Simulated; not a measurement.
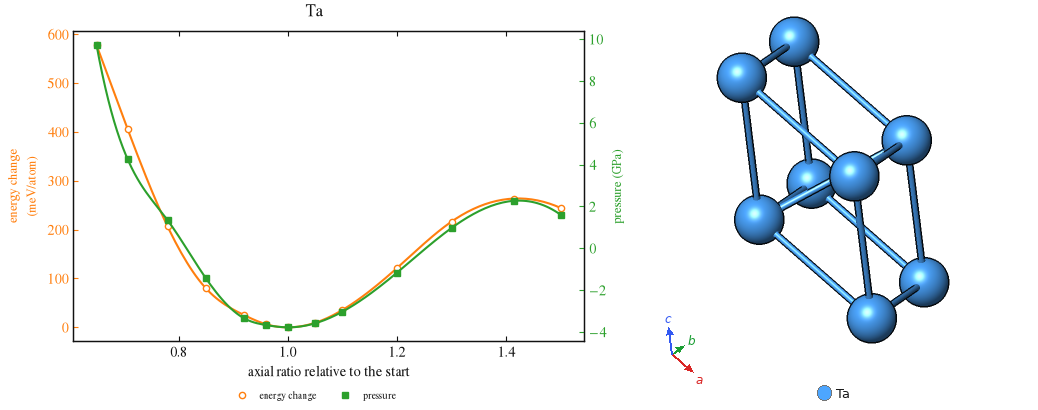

The figure shows the energy change and pressure against relative axial ratio for Ta, space group Im-3m (No. 229). The cell is drawn beside the plot.

Starting cell:
```yaml
crystal:
  lattice:
    - [-1.65128, 1.65128, 1.65128]
    - [1.65128, -1.65128, 1.65128]
    - [1.65128, 1.65128, -1.65128]
  atoms:
    - { symbol: Ta, position: [0.00000, 0.00000, 0.00000] }
```

Calculation: deformation of a crystal at fixed volume, lengths along the axis scaled against those across it, fractional coordinates fixed, by plane-wave density functional theory with PAW datasets, free energies less that of the undisturbed cell, pressure positive in compression; scalar-relativistic. Level: PBEsol, no spin polarisation.

- wave cutoff: 420 eV
- k mesh: 22×22×22
- occupations: Gaussian
- smearing width: 0.15 eV
- k shift: (0, 0, 0) (mesh steps)
- start: as given
- path: tetragonal
- axis direction: (0, 0, 1) (Cartesian unit vector)

**At which relative axial ratio is the energy change least?**

The lowest computed point is at relative axial ratio 1.000 (0 meV/atom); the curve passes over a maximum at 1.414 (264 meV/atom) and turns down again towards the edge of the range.

**How does the pressure vary with relative axial ratio?**

It goes from 9.7 GPa at relative axial ratio 0.650 to 1.6 GPa at 1.500, not monotonically, with a low of −3.8 GPa at 1.000, and changes sign near 0.81 and 1.25.

Limits of the calculation: reference crystal is not relaxed.

Run times: 13 of the runs behind this (PBEsol single point) took 3.2 to 13 s of wall time each (median 8.4 s), on one thread of Arm Neoverse V2. Launch command: `dft run input.yaml --threads 1 --pin off --max-ram 2560MiB --backend cpu --events-out ev --progress --plain --runs-dir out`. The hosts were shared, so the times are rough. The program was a development build.
